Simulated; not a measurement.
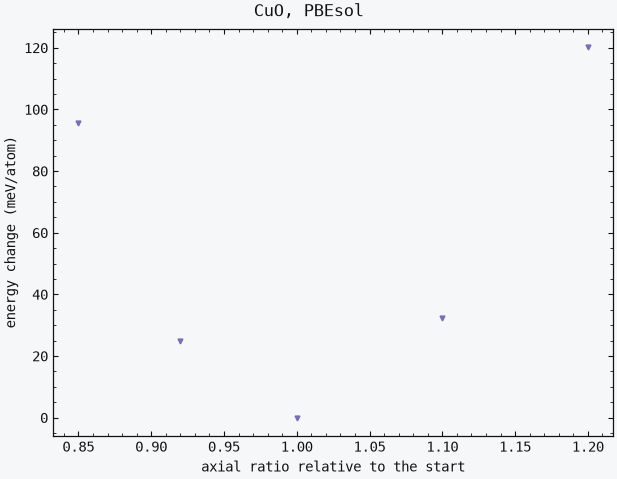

The plot gives the computed energy change against relative axial ratio for CuO, space group Cccm (No. 66).

The given structure:
```
CELL_PARAMETERS angstrom
2.04253 -2.05036 0.00000
2.04253 2.05036 0.00000
0.00000 0.00000 5.09226
ATOMIC_POSITIONS crystal
Cu 0.00000 0.50000 0.00000
Cu 0.50000 0.00000 0.50000
O 0.50000 0.50000 0.25000
O 0.50000 0.50000 0.75000
```

How it was computed, with an electronic-structure code: deformation of a crystal at fixed volume, lengths along the axis scaled against those across it, fractional coordinates fixed, by plane-wave density functional theory with PAW datasets, free energies less that of the undisturbed cell, pressure positive in compression; scalar-relativistic. Level: PBEsol, no spin polarisation.

wave cutoff 420 eV; k mesh 18×18×10; occupations Gaussian; smearing width 0.15 eV; k shift (0, 0, 0) (mesh steps); start relaxed; path axial; axis direction (0, 0, 1) (Cartesian unit vector).

From this curve and the settings, what does the calculation give for the pressure at the same points?

The pressure falls from 6.9 GPa at relative axial ratio 0.85 to −8.6 GPa at 1.20, and changes sign near 1.00.

| axial ratio relative to the start | pressure (GPa) |
| --- | --- |
| 0.85 | 6.9 |
| 0.92 | 3.7 |
| 1.00 | 0.0 |
| 1.10 | −4.5 |
| 1.20 | −8.6 |

Caveats: no spin polarisation, a magnetic state may lie lower; the atomic fractions, and in a volume scan the shape, are frozen while scaling, which makes layered, chain and framework solids too stiff.

Timing: 5 of the runs behind this (PBEsol single point; inputs of 4 atoms) took 26 to 27 s of wall time each (median 27 s), on one thread of Arm Neoverse V2. Launch command: `dft run input.yaml --threads 1 --pin off --max-ram 2560MiB --backend cpu --events-out ev --progress --plain --runs-dir out`. The hosts were shared, and the program was a development build.
